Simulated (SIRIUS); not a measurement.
## A series of single points on Sr

System: Sr (1 atom in the cell).
Method: Kohn-Sham DFT of a periodic cell, PBE, dojo-sr-pbe-0.4.1-standard, no spin polarisation (SIRIUS 7.10.0).

The 7 runs differ only in the geometry, by an even scaling of the cell at fixed fractional positions. The structure derives from an entry of the Crystallography Open Database.

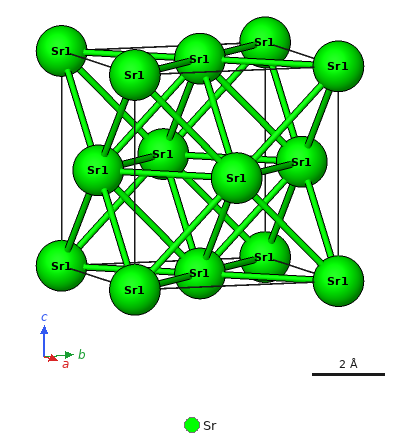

Figure 1. The structure of run 4 (ball-and-stick view of the cell 4 times as large as that of the calculation, set on its symmetry axes, seen slightly off an axis; atoms are numbered from 1 in the order of the input).

## Input of run 4
```
{
  "control": {
    "processing_unit": "cpu",
    "verbosity": 2,
    "num_bands_to_print": 11,
    "print_forces": true,
    "print_stress": true
  },
  "parameters": {
    "electronic_structure_method": "pseudopotential",
    "xc_functionals": ["XC_GGA_X_PBE", "XC_GGA_C_PBE"],
    "gk_cutoff": 8.3,
    "pw_cutoff": 16.6,
    "ngridk": [8, 8, 8],
    "shiftk": [0, 0, 0],
    "smearing": "fermi_dirac",
    "smearing_width": 0.0018374661,
    "num_bands": 11,
    "num_mag_dims": 0,
    "num_dft_iter": 100,
    "energy_tol": 1e-08,
    "density_tol": 1e-06
  },
  "iterative_solver": {
    "type": "davidson",
    "min_tolerance": 1e-10
  },
  "mixer": {
    "type": "anderson",
    "beta": 0.7,
    "max_history": 8
  },
  "settings": {
    "tol_ne": 1e-10
  },
  "unit_cell": {
    "lattice_vectors": [
      [0.0, 5.749208275255, 5.749208275255],
      [5.749208275255, 0.0, 5.749208275255],
      [5.749208275255, 5.749208275255, 0.0]
    ],
    "atom_coordinate_units": "lattice",
    "atom_types": ["Sr"],
    "atom_files": {
      "Sr": "Sr.json"
    },
    "atoms": {
      "Sr": [
        [0.0, 0.0, 0.0]
      ]
    }
  }
}
```

Command:
```bash
upf_to_json Sr.upf
OMP_NUM_THREADS=1 sirius.scf --input=sirius.json --output=out.json --task=0
```

Run 3 differs from it as follows:
```diff
-      [0.0, 5.749208275255, 5.749208275255],
-      [5.749208275255, 0.0, 5.749208275255],
-      [5.749208275255, 5.749208275255, 0.0]
+      [0.0, 5.710621822212, 5.710621822212],
+      [5.710621822212, 0.0, 5.710621822212],
+      [5.710621822212, 5.710621822212, 0.0]
```

## Results, with one run withheld

| run | volume per atom (Å³) | free energy per atom, from the lowest run given (meV) | pressure (GPa) |
| --- | --- | --- | --- |
| 1 | 52.940 | 1.89 | 0.40 |
| 2 | 54.067 | 0.00 | 0.13 |
| 3 | 55.193 | ? | ? |
| 4 | 56.319 | 1.42 | −0.33 |
| 5 | 57.446 | 4.43 | −0.53 |
| 6 | 58.572 | 8.80 | −0.72 |
| 7 | 59.698 | 14.41 | −0.88 |

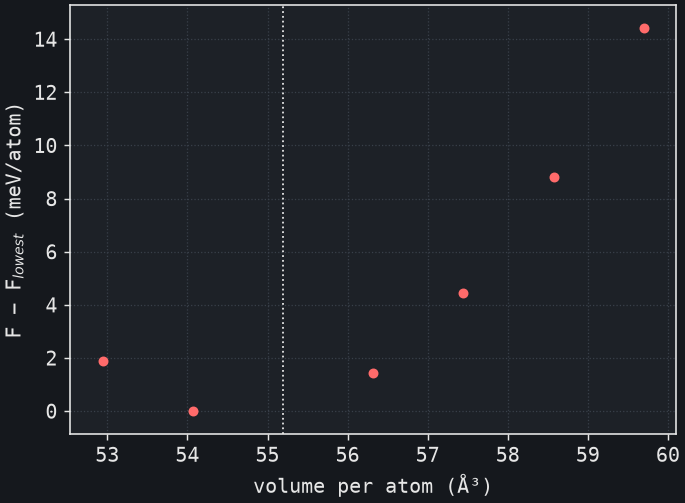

Figure 2. Free energy per atom of the runs given; the dotted line marks run 3.

Fit the runs given and predict run 3.

A cubic polynomial in V^(−2/3) (the Birch–Murnaghan form), fitted to the 6 runs given, misses them by under 0.01 meV per atom. With x = V^(−2/3) − 0.06798 Å⁻², it reads F = 1.6285 − 2675.8 x + 9.4988e+05 x² − 4.0013e+06 x³ (meV per atom). At run 3 it gives −0.10 meV per atom, and the run itself gives −0.10. The slope of the fit gives a pressure −dF/dV of −0.10 GPa there, and the run prints −0.11 GPa. The fit has its minimum at 54.695 Å³ per atom, where V d²F/dV² gives 11.7 GPa: the bulk modulus at this level, since symmetry fixes the shape and the positions.

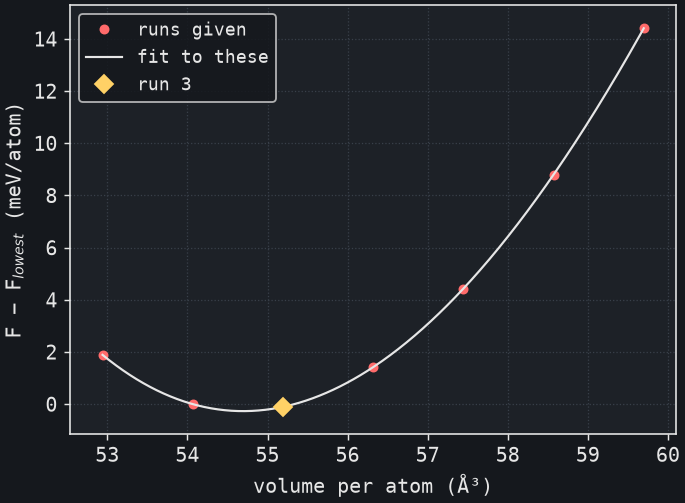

Figure 3. The fit and the withheld run.

## Some lines of the output (run 3)
```
[...]
[find] Free energy (E-TS)             :     -34.23392231 (Ha),     -68.46784462 (Ry)
[find] Efermi                         :       0.18675851
[find] Total energy                   :     -34.23361898 (Ha),     -68.46723795 (Ry)
[find] Free energy (E-TS)             :     -34.23392236 (Ha),     -68.46784473 (Ry)
[find] Efermi                         :       0.18675917
[find] Total energy                   :     -34.23361899 (Ha),     -68.46723797 (Ry)
[find] Free energy (E-TS)             :     -34.23392237 (Ha),     -68.46784475 (Ry)
[find] Efermi                         :       0.18675935
[find] Total energy                   :     -34.23361899 (Ha),     -68.46723798 (Ry)
[find] Free energy (E-TS)             :     -34.23392238 (Ha),     -68.46784475 (Ry)
[find] Free energy (E-TS)             :     -34.23392238 (Ha),     -68.46784476 (Ry)
[find] Efermi                         :       0.18675939
[find] Efermi                         :       0.18675942
[find] Efermi                         :       0.18675943
```

Timing: 7 timed runs behind this (PBE single point) needed 31 to 33 s of wall time each (median 32 s), on one thread of Arm Neoverse V1. The hosts were shared with other jobs.
